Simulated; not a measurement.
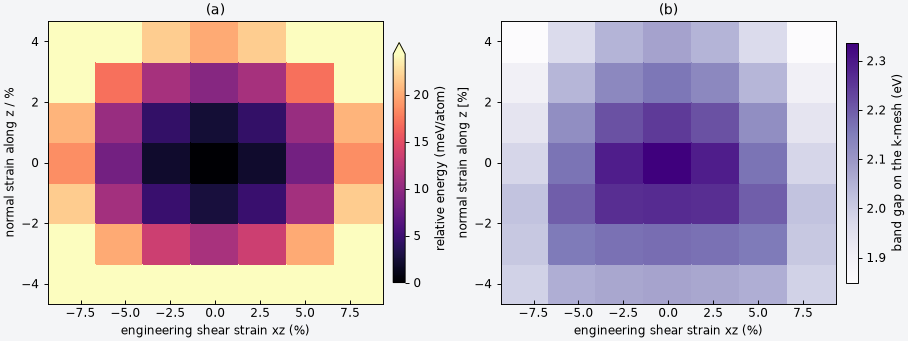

ZrPbO3 (Pm-3m, No. 221; 5 atoms in the cell). The energy is mapped over two homogeneous strains (x, y and z along the cube axes). The first coordinate is: engineering shear strain xz; the second: normal strain along z. Nothing is relaxed (symmetry fixes all fractional coordinates). The grid has 7 × 7 points; 28 points were computed and 21 follow by symmetry. Points are written as (first, second). Energies: meV/atom, counted from the lowest grid point. All numbers below come from an electronic-structure code, DFT PBEsol, scalar-relativistic, plane waves, PAW. Settings: cutoff 520 eV, k-mesh 8×8×8, gaussian smearing 0.05 eV, no spin polarisation.

Panel (a) is the energy and panel (b) the computed band gap on the k-mesh on the same grid.

Drawn: one coloured cell a grid point, one colour for all values above the top of the scale.

How does the band gap on the k-mesh vary over the map, and what is it at the lowest grid point?

Answer. It runs from 1.85 eV at (−8.0 %, 4.00 %) to 2.34 eV at (0.0 %, 0.00 %). At the lowest grid point, (0.0 %, 0.00 %), it is 2.34 eV.

Run time: the run behind this (5 atoms in its input) needed 18 min of wall time on one thread of Arm Neoverse N1. Launch command: `dft run input.yaml --threads 1 --pin off --max-ram 2048MiB --backend cpu --events-out ev --progress --plain --runs-dir out`. The host was shared, and the program was a development build.
